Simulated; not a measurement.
# What a change does: single-point calculation on Ti

System: Ti (P6₃/mmc, 2 atoms in the cell).
Method of run A: DFT LDA, scalar-relativistic, plane waves, PAW, no spin polarisation (unnamed code).

The structure derives from a Materials Project entry. Text and figures count atoms from 1; the logs count them from 0 in places.

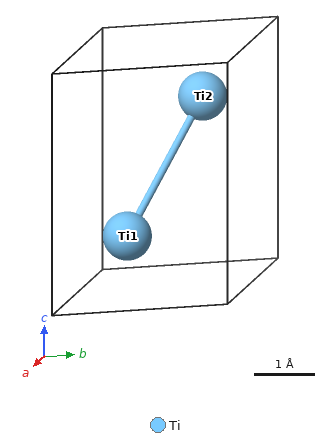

**Figure 1.** The input geometry (ball-and-stick view of the cell of the calculation, seen slightly off an axis; atoms are numbered from 1 in the order of the input).

### The input, run A
```yaml
crystal:
  lattice:
    - [3.0592956146, 0.0, 0.0]
    - [-1.5296478073, 2.6494277199, 0.0]
    - [0.0, 0.0, 4.2448326189]
  atoms:
    - { symbol: Ti, position: [0.6666666667, 0.3333333333, 0.25] }
    - { symbol: Ti, position: [0.3333333333, 0.6666666667, 0.75] }
basis:
  ecutwfc: 420
kpoints:
  mp_grid: { grid: [12, 12, 8] }
hamiltonian:
  xc: lda
scf:
  occupations: { method: gaussian, width: 0.1 }
output:
  forces: true
  stress: true
  eigenvalues: true
```

Launched with:
```bash
dft run input.yaml --threads 8 --pin off --max-ram 20480MiB --backend cpu --events-out ev --progress --plain --runs-dir out
```

Hardware: 8 threads of Intel Xeon @ 2.50GHz (Skylake/Cascade Lake), 189 GiB of memory available, shared host.

### Output, shortened to warnings, some set-up lines, iterations and results (run A)
```
Basis set: ecut = 420 eV, 687 PW (Γ)
Symmetry: 24 space group operations
k-points: 95 of 1152
Initial density: superposition of atomic densities (neutral atoms: chi_scale 0, normalization atom), corrected by the library's trained network
[...]
SCF iter   1: F=—  HF=-4900.449602 eV  |F-HF|=—  |Δ(HF+E_count)|=         —  Δρ=8.38e-3  dr2=1.31e-2  ethr=1.77e-3  ⟨swp⟩=3.9  Hψ=6175  notcnv=0
SCF iter   2: F=—  HF=-4900.445861 eV  |F-HF|=—  |Δ(HF+E_count)|=   3.74e-3  Δρ=3.72e-3  dr2=2.46e-3  ethr=5.47e-5  ⟨swp⟩=1.3  Hψ=2326  notcnv=0
SCF iter   3: F=—  HF=-4900.445322 eV  |F-HF|=—  |Δ(HF+E_count)|=   5.39e-4  Δρ=4.37e-4  dr2=2.34e-5  ethr=1.03e-5  ⟨swp⟩=2.5  Hψ=2342  notcnv=0
SCF iter   4: F=—  HF=-4900.445331 eV  |F-HF|=—  |Δ(HF+E_count)|=   9.06e-6  Δρ=5.38e-5  dr2=8.61e-7  ethr=9.76e-8  ⟨swp⟩=2.1  Hψ=1966  notcnv=0
SCF iter   5: F=-4900.445331 eV  HF=-4900.445331 eV  |F-HF|=9.62e-9  |Δ(HF+E_count)|=   1.30e-7  Δρ=1.02e-5  dr2=1.68e-8  ethr=3.59e-9  ⟨swp⟩=2.3  Hψ=2557  notcnv=0
SCF iter   6: F=-4900.445331 eV  HF=-4900.445331 eV  |F-HF|=7.28e-11  |Δ(HF+E_count)|=  3.77e-10  Δρ=8.93e-7  dr2=1.06e-10  ethr=7.02e-11  ⟨swp⟩=1.1  Hψ=4640  notcnv=0
SCF 1 converged in 6 iterations: F = -4900.445331 eV  dr2 = 1.06e-10
SCF converged after 6 iterations
Free energy (F): -4900.445331 eV
Harris-Foulkes:  -4900.445331 eV  (|F-HF|=7.28e-11)
Internal energy: -4900.433042 eV  (E = F + TS)
E sigma→0 (E₀):  -4900.439186 eV
Entropy (-TS):   -0.012289 eV (-6.145 meV/atom)
Fermi energy:    13.180582 eV
--- Per-component energies (eV) ---
  E_band       = -313.697280
  E_kinetic    = 545.061174
  E_local      = -1636.718540  (includes V_loc(G=0)·N_el)
  E_nonlocal   = 24.489469
  E_hartree    = 670.092257
  E_xc         = -193.139522
  E_vxc        = -243.040495  (∫ρ·V_xc dr)
  E_paw        = -1998.180318  (= ΣΔE_a)
  E_vpaw       = -343.673484  (= ΣTr[D̂ρ^β])
  E_aug_tail   = 0.000210  (compensation charges beyond the density's cutoff)
  E_ewald      = -2312.689672
  E_core_change = 0.651901  (= ΣΔE_core)
  E_smearing   = -0.012289  (= −TS)
  E_closure    = -0.000000  (closes the sum)
  Σ components = -4900.445331   (vs F -4900.445331, Δ=0.00e0)
--- Forces (eV/Å), atoms counted from 1 ---
  atom   1  Ti     0.00000000    -0.00000000     0.00000000
  atom   2  Ti    -0.00000000     0.00000000    -0.00000000
  max |Σ_I F_I| component: 0.00e0 eV/Å
--- Stress (GPa, compression-positive) ---
      -10.246656       0.000000       0.000000
        0.000000     -10.246656      -0.000000
        0.000000      -0.000000       0.024546
  P = ⅓ Tr σ = -6.8229 GPa (-68.229 kbar)
```

The input of run B differs as follows (lines with − go, lines with + come):
```diff
-basis:
-  ecutwfc: 420
+  pseudopotentials: { kind: paw, source: jth }
```

What does this change do to the results?

The total energies belong to different models, so their difference says nothing on which is more stable or more accurate. The pressure goes from −6.82 to −6.52 GPa. The SCF takes 7 iterations against 6. The plane waves at Γ go from 687 to 3367. On the same kind of shared host run B took about 3 times as long. The two runs start from different initial densities, which also moves the count.

### Output, shortened to warnings, some set-up lines, iterations and results (run B)
```
Warning: [file] the checks of this Ti dataset prove no rule for summing its radial tables, as where they were carried onto another mesh than they were made on, and Gregory's rule is taken, under which a leading mesh point left out moves its sums only by what lay on the interval it spanned. That does not make them correct, and they differ from Quantum ESPRESSO's on this file; a re-export a …
Basis set: ecut = 1230 eV, 3367 PW (Γ)
Symmetry: 24 space group operations
k-points: 95 of 1152
Initial density: superposition of atomic densities (chi_scale 0.1, normalization cell)
[...]
SCF iter   1: F=—  HF=-4900.102253 eV  |F-HF|=—  |Δ(HF+E_count)|=         —  Δρ=1.26e-1  dr2=6.23e0  ethr=3.10e-3  ⟨swp⟩=5.3  Hψ=8503  notcnv=0
SCF iter   2: F=—  HF=-4898.466406 eV  |F-HF|=—  |Δ(HF+E_count)|=    1.64e0  Δρ=6.21e-2  dr2=1.57e0  ethr=3.10e-3  ⟨swp⟩=3.0  Hψ=3930  notcnv=0  defer=5
SCF iter   3: F=—  HF=-4897.934105 eV  |F-HF|=—  |Δ(HF+E_count)|=   5.32e-1  Δρ=3.80e-3  dr2=2.98e-3  ethr=3.10e-3  ⟨swp⟩=4.0  Hψ=3172  notcnv=0  defer=5
SCF iter   4: F=—  HF=-4897.930922 eV  |F-HF|=—  |Δ(HF+E_count)|=   3.18e-3  Δρ=9.87e-4  dr2=2.34e-4  ethr=1.24e-5  ⟨swp⟩=2.1  Hψ=3576  notcnv=0  defer=3
SCF iter   5: F=—  HF=-4897.930876 eV  |F-HF|=—  |Δ(HF+E_count)|=   4.52e-5  Δρ=2.26e-4  dr2=1.54e-5  ethr=9.77e-7  ⟨swp⟩=2.8  Hψ=2731  notcnv=0  defer=3
SCF iter   6: F=—  HF=-4897.930873 eV  |F-HF|=—  |Δ(HF+E_count)|=   3.47e-6  Δρ=7.02e-5  dr2=1.62e-6  ethr=6.40e-8  ⟨swp⟩=2.1  Hψ=1947  notcnv=0  defer=3
SCF iter   7: F=-4897.930872 eV  HF=-4897.930872 eV  |F-HF|=7.29e-9  |Δ(HF+E_count)|=   4.62e-7  Δρ=5.24e-6  dr2=8.98e-9  ethr=4.17e-10  ⟨swp⟩=3.3  Hψ=6844  notcnv=0
SCF 1 converged in 7 iterations: F = -4897.930872 eV  dr2 = 8.98e-9
SCF converged after 7 iterations
Free energy (F): -4897.930872 eV
Harris-Foulkes:  -4897.930872 eV  (|F-HF|=7.29e-9)
Internal energy: -4897.918554 eV  (E = F + TS)
E sigma→0 (E₀):  -4897.924713 eV
Entropy (-TS):   -0.012319 eV (-6.159 meV/atom)
Fermi energy:    13.439904 eV
--- Per-component energies (eV) ---
  E_band       = -307.428931
  E_kinetic    = 421.836977
  E_local      = -1638.771795  (includes V_loc(G=0)·N_el)
  E_nonlocal   = 143.620387
  E_hartree    = 626.663919
  E_xc         = -422.279575
  E_vxc        = -510.293707  (∫ρ·V_xc dr)
  E_paw        = -1716.298802  (= ΣΔE_a)
  E_vpaw       = 22.855716  (= ΣTr[D̂ρ^β])
  E_aug_tail   = 0.000009  (compensation charges beyond the density's cutoff)
  E_ewald      = -2312.689672
  E_smearing   = -0.012319  (= −TS)
  E_closure    = 0.000000  (closes the sum)
  Σ components = -4897.930872   (vs F -4897.930872, Δ=0.00e0)
--- Forces (eV/Å), atoms counted from 1 ---
  atom   1  Ti    -0.00000000    -0.00000000     0.00000000
  atom   2  Ti    -0.00000000     0.00000000    -0.00000000
  max |Σ_I F_I| component: 7.40e-17 eV/Å
--- Stress (GPa, compression-positive) ---
       -9.939464       0.000000       0.000000
        0.000000      -9.939464      -0.000000
        0.000000      -0.000000       0.308103
  P = ⅓ Tr σ = -6.5236 GPa (-65.236 kbar)
```

### The two runs side by side

```tsv
quantity	run A	run B
outcome	converged	converged
free energy per atom (eV)	−2450.2227	−2448.9654
energy per atom, smearing taken to zero (eV)	−2450.2196	−2448.9624
gap on the mesh (eV)	0.00	0.00
pressure (GPa)	−6.82	−6.52
largest force (eV/Å)	0.000	0.000
SCF iterations	6	7
irreducible k-points	95	95
plane waves at Γ	687	3367
wall time (shared host)	4.7 s	14 s
```
